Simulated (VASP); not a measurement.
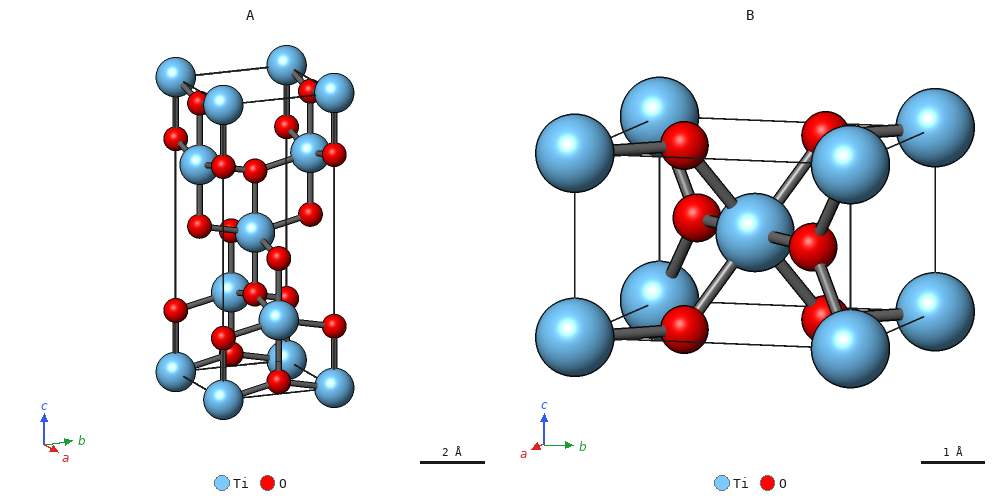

Two structures of TiO2, each relaxed (cell and atoms) at zero pressure; conventional cells in solid outline, small ones repeated, each panel with its own scale. Alike in all runs: VASP 6.6.1; functional BLYP; dispersion D3(BJ); VASP's PAW PBE potentials, release 64 (Ti_sv, O); cutoff 600 eV; occupations fermi-dirac, width 0.05 eV; no spin polarisation; no spin-orbit coupling.

Question: Name the structure in each panel.

Answer: A: anatase, I4₁/amd; B: rutile, P4₂/mnm.

Question: Rank them by energy, lowest first.

Answer: B, then A (+15 meV/atom), static energies at zero smearing.

Question: Collect the results in a table.

Answer:
| panel | space group | E − E(lowest) (meV/atom) | volume (Å³/atom) | gap (eV) |
| --- | --- | --- | --- | --- |
| B | P4₂/mnm | 0 | 10.5 | 1.79 |
| A | I4₁/amd | 15 | 11.5 | 2.06 |

The starts are database entries or structure types tried for this composition, and the most stable form need not be among them. Approximate functionals can misorder forms that lie within a few tens of meV/atom, as they do the rutile and anatase forms of TiO₂. Gaps are the least found among the computed k-points; where the band edges lie elsewhere, the true gap is smaller, at times by an eV.

Caveat: semilocal functionals give gaps below the measured ones.

Time and hardware: of two timed runs behind this (BLYP+D3(BJ) cell relaxation; inputs of 6 atoms), the shorter took 8.6 min of wall time and the longer 26 min, on one MPI rank of AMD EPYC 7R43 (Zen 3) or Intel Xeon Platinum 8259CL (Skylake/Cascade Lake). Launch command: `mpirun -np 1 vasp_std > vasp.out`. The hosts were shared with other jobs.
